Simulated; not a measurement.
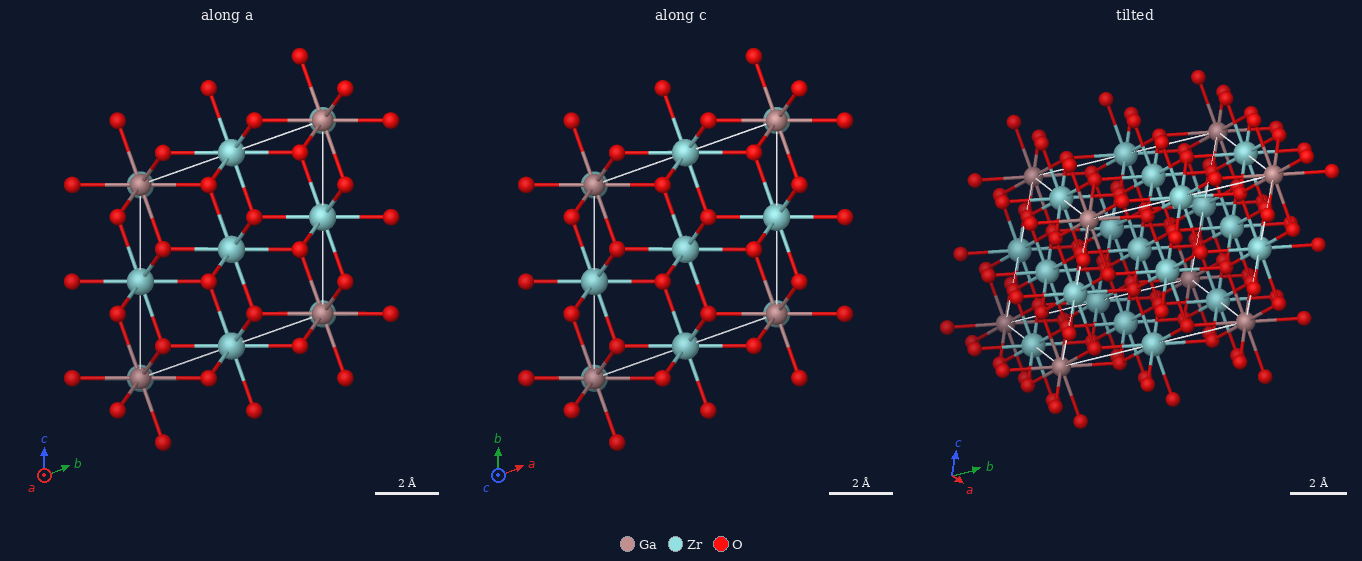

Drawn in the ball-and-stick manner and seen along the a axis, along the c axis and slightly off an axis. One simulation cell is framed, with atoms on its boundary repeated. Some neighbours outside the box are added.

The bonds drawn are Ga–O up to 2.44 Å, O–Zr up to 2.77 Å (cut-off distances).

The composition is Zr₇GaO₁₆.

> How many neighbours does Zr have, and of what kind?

Eight O in a cubic arrangement at about 2.2 Å. Some metal-metal contacts may not be counted.

> Describe the environment of the Ga atoms.

Eight O in a cubic arrangement at about 2.2 Å. Some metal-metal contacts may not be counted.

> In how many dimensions do the bonds extend?

The bonds build a three-dimensional framework.

The cell started as a structure as deposited in the Crystallography Open Database, repeated into a supercell with a point defect put in. The atoms were relaxed in a fixed cell with DFT, PBE, plane-wave PAW, scalar-relativistic.

At this level of theory the cell isn't at rest (compressed, at 4 GPa), so its distances can differ from those at equilibrium, the more so the softer the solid.

The run behind this (24 atoms in its input) took 6.6 min of wall time on one thread of Arm Neoverse V1, with a peak memory of 1 GiB. The command was `dft run input.yaml --threads 1 --pin off --max-ram 3072MiB --backend cpu --events-out ev --progress --plain --runs-dir out`. The host was shared, so the time is rough. The program was a development build.
